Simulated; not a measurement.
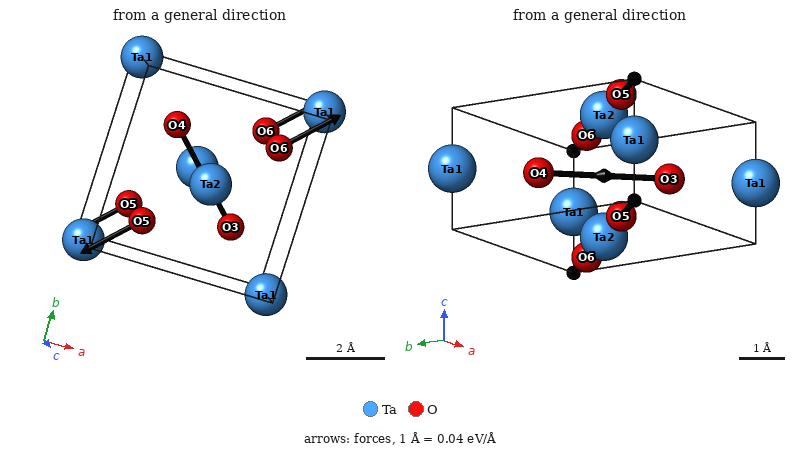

Spheres-only representation of a periodic structure, projected from two general directions. Lines trace the edges of the simulation cell. The arrows are the computed forces on the atoms.

System: TaO2. Level of theory and settings: DFT r2SCAN, scalar-relativistic, plane waves, PAW, cutoff 500 eV, a 10×10×16 mesh of k-points, Gaussian smearing of 0.15 eV, no spin polarisation.

### Is the structure at rest?

No. The atoms still feel forces of up to about 0.059 eV/Å, above a usual threshold of 0.01 to 0.03 eV/Å.

### Which atom is pushed hardest?

All O atoms, about 0.059 eV/Å.

Its origin is a structure listed in the Materials Project. Earlier steps of the study may have refined or changed the cell and positions. It went into a calculation with the program.

Timing: a run of the r2SCAN single point behind this (6 atoms in its input) took 73 s of wall time on one thread of Arm Neoverse V2, with a peak memory of 0.76 GiB. The host was shared, and the program was a development build.
